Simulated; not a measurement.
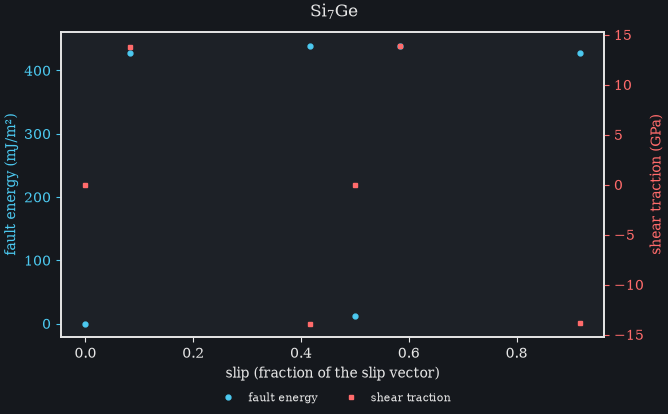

The figure shows the fault energy and shear traction against slip for Si₇Ge, space group P-43m (No. 215).

Structure:
```yaml
crystal:
  lattice:
    - [0.00000, -5.45918, 0.00000]
    - [0.00000, 0.00000, -5.45918]
    - [10.91835, 0.00000, 0.00000]
  atoms:
    - { symbol: Si, position: [0.74740, 0.74740, 0.68945] }
    - { symbol: Si, position: [0.74740, 0.74740, 0.18945] }
    - { symbol: Si, position: [0.50000, 0.50000, 0.56315] }
    - { symbol: Si, position: [0.50000, 0.50000, 0.06315] }
    - { symbol: Si, position: [0.50000, 0.00000, 0.81315] }
    - { symbol: Si, position: [0.50000, 0.00000, 0.31315] }
    - { symbol: Si, position: [0.00000, 0.50000, 0.81315] }
    - { symbol: Si, position: [0.00000, 0.50000, 0.31315] }
    - { symbol: Si, position: [0.74740, 0.25260, 0.93685] }
    - { symbol: Si, position: [0.74740, 0.25260, 0.43685] }
    - { symbol: Si, position: [0.25260, 0.74740, 0.93685] }
    - { symbol: Si, position: [0.25260, 0.74740, 0.43685] }
    - { symbol: Si, position: [0.25260, 0.25260, 0.68945] }
    - { symbol: Si, position: [0.25260, 0.25260, 0.18945] }
    - { symbol: Ge, position: [0.00000, 0.00000, 0.56315] }
    - { symbol: Ge, position: [0.00000, 0.00000, 0.06315] }
```

Method: rigid slide of a crystal across a plane by tilting cell vector c, one fault a cell, unrelaxed, by plane-wave density functional theory with PAW datasets, free energies less that of the undisturbed cell; scalar-relativistic. Level: PBEsol, no spin polarisation.

```
          setting                                       value
      wave cutoff                                      420 eV
           k mesh                                       6×6×3
      occupations                                    Gaussian
   smearing width                                     0.03 eV
          k shift                      (0, 0, 0) (mesh steps)
            start                                     relaxed
height of the cut               0 (fraction of cell vector c)
      slip vector  (1, 1) (multiples of cell vectors a and b)
```

The points at slip 0.5833, 0.6667, 0.75, 0.8333 and 0.9167 follow from computed ones by symmetry.

The points at slip 0.1667, 0.2500, 0.3333, 0.6667, 0.7500 and 0.8333 are left out of the plot. What values does the calculation give there?

| slip (fraction of the slip vector) | fault energy (mJ/m²) | shear traction (GPa) |
| --- | --- | --- |
| 0.1667 | 1650.0 | 19.25 |
| 0.2500 | 2370.2 | 0.19 |
| 0.3333 | 1646.2 | −18.88 |
| 0.6667 | 1646.2 | 18.88 |
| 0.7500 | 2370.2 | −0.19 |
| 0.8333 | 1650.0 | −19.25 |

Keep in mind: gap closes along the scan on a mesh chosen for the insulator; narrow smearing for a metal; odd k mesh can miss points on the zone edge.

Timing: 7 of the runs behind this (PBEsol single point; inputs of 16 atoms) took 16 to 31 s of wall time each (median 28 s), on 2 threads of Intel Xeon Platinum 8175M (Skylake/Cascade Lake). Launch command: `dft run input.yaml --threads 2 --pin off --max-ram 5120MiB --backend cpu --events-out ev --progress --plain --runs-dir out`. The hosts were shared with other jobs. The program was a development build.
